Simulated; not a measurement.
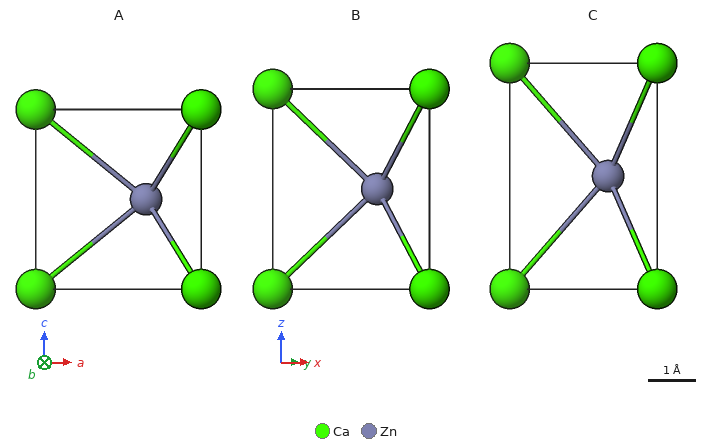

A scan of solid CaZn (P-6m2): the ratio of the cell's length along z to its lengths across, counted as 1 for the reference, is changed at fixed volume (a c/a path), with the atoms kept at their fractional coordinates. x, y and z are the Cartesian axes of the input. A ball-and-stick model of the cell of the calculation, seen along the b axis.

All numbers below come from DFT LDA, scalar-relativistic, plane waves, PAW. Settings: plane-wave cutoff 420 eV; k-point mesh 15 × 15 × 12; occupations gaussian; smearing width 0.15 eV; no spin polarisation. Energies (free energies at the smearing named) are counted from the cell as listed in its source, which wasn't relaxed.

**Rank the frames from lowest to highest energy.**

Lowest first: A (the relative ratio 0.85, −3.9 meV/atom), B (the relative ratio 1.00, 0.0 meV/atom), C (the relative ratio 1.20, 61.1 meV/atom). Over the whole scan: the lowest computed point lies at the relative ratio 0.92 (−8.3 meV/atom). At the ends of the scan the energy is −3.9 meV/atom (0.85) and 61.1 meV/atom (1.20). The unrelaxed reference is under a pressure of −3.3 GPa. The distortion keeps the space group P-6m2. At the relative ratio 1.20 the cell of the drawing goes a 3.918 → 3.687 Å, b 3.918 → 3.687 Å, c 4.331 → 4.890 Å.

Cost: 6 of the runs behind this (LDA single point; inputs of 2 atoms) took 24 to 34 s of wall time each (median 25 s), on one thread (processor not recorded). The program was a development build.
